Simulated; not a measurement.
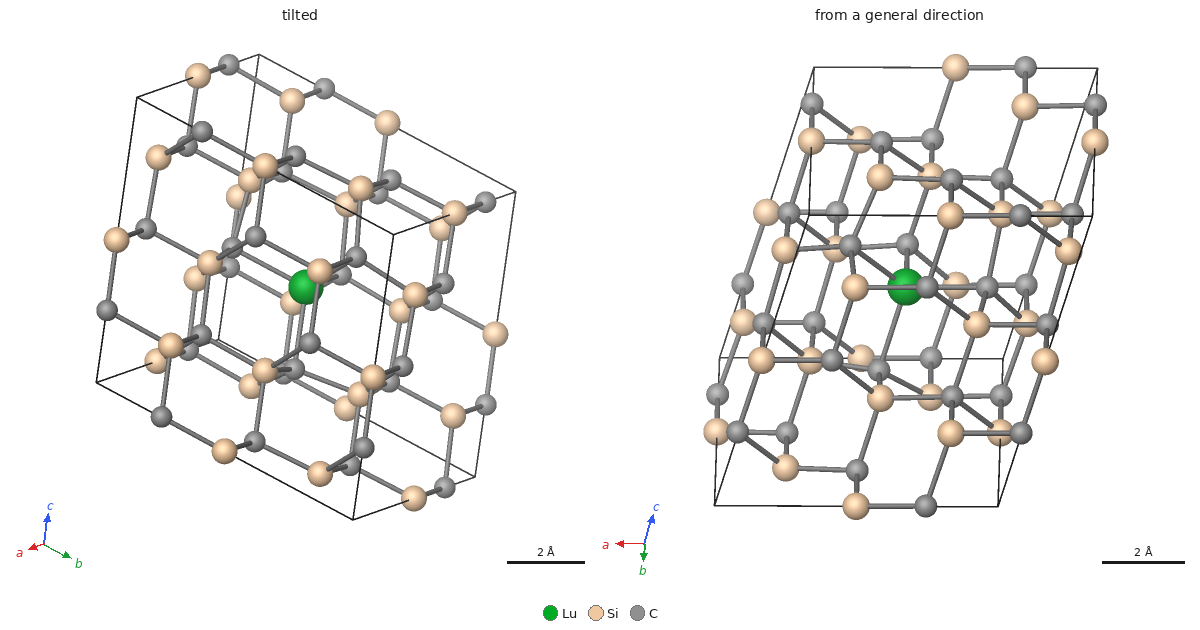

Shown here is a ball-and-stick view of the crystal, taken slightly off an axis and from a general direction. Atoms at the boundary of the supercell (the box) are drawn once for each face, edge or corner they touch. The host is SiC, in a cell of 32 sites, and the cell is neutral.

Q: What imperfection does the supercell contain?

A: Lutetium on a silicon site (a substitutional impurity). It is bonded to four C in a tetrahedral arrangement at about 2.2 Å.

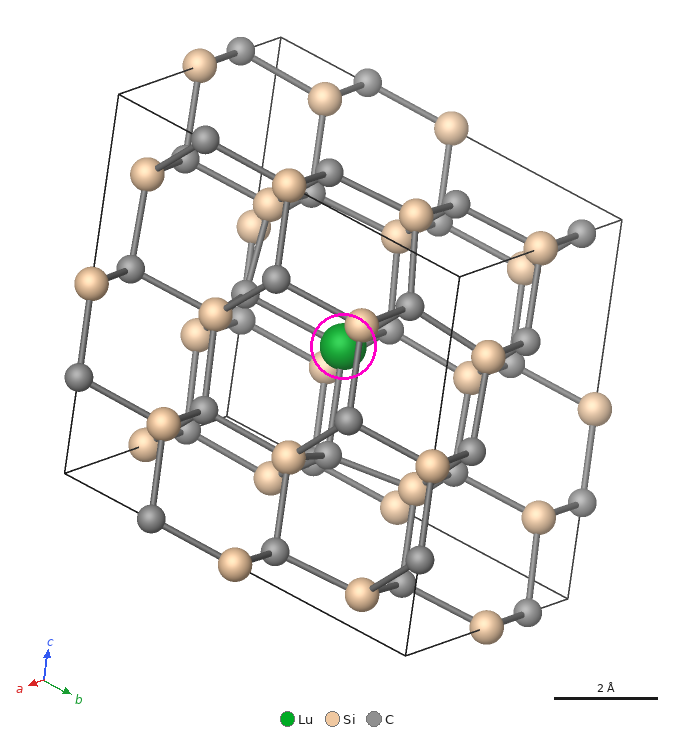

The same cell with a ring at the defect's site.

The atoms were relaxed in the host's cell with DFT PBE, scalar-relativistic, plane waves, PAW.

Time and hardware: the PBE relaxation behind this (32 atoms in its input) needed 22 s of wall time on 8 threads of Arm Neoverse V1, with a peak memory of 0.95 GiB. The machine was shared with other jobs. The program was a development build.
